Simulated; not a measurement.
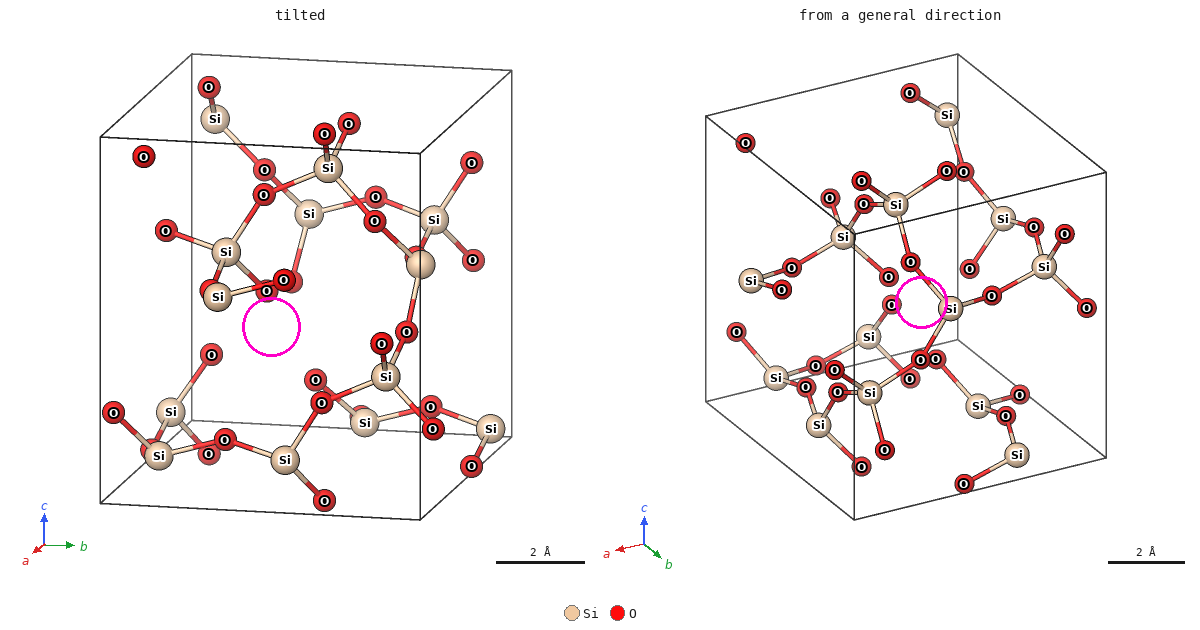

The crystal in a ball-and-stick representation, seen slightly off an axis and from a general direction. The wireframe shows the supercell. The host is SiO2, in a cell of 36 sites, and the cell is neutral. A ring marks the defect's site.

> Name the defect and give its surroundings.

A silicon vacancy. Around the empty site lie four O at about 1.6 Å.

Level of theory and settings: unnamed code, DFT PBE, scalar-relativistic, plane waves, PAW, an energy cutoff of 420 eV, a 2×2×2 grid in reciprocal space, Gaussian smearing of 0.01 eV, collinear spins.

> Is a magnetic moment found?

Yes, a net moment of 4.0 μB per cell in this solution.

The atoms were relaxed in the host's cell with the program, DFT PBE, scalar-relativistic, plane waves, PAW.

Time and hardware: the PBE relaxation behind this (35 atoms in its input) took 80 s on 4 threads of Intel Xeon at 2.5 GHz (Skylake/Cascade Lake), with a peak memory of 1.5 GiB. The machine was shared, so the time is rough. The program was a development build.
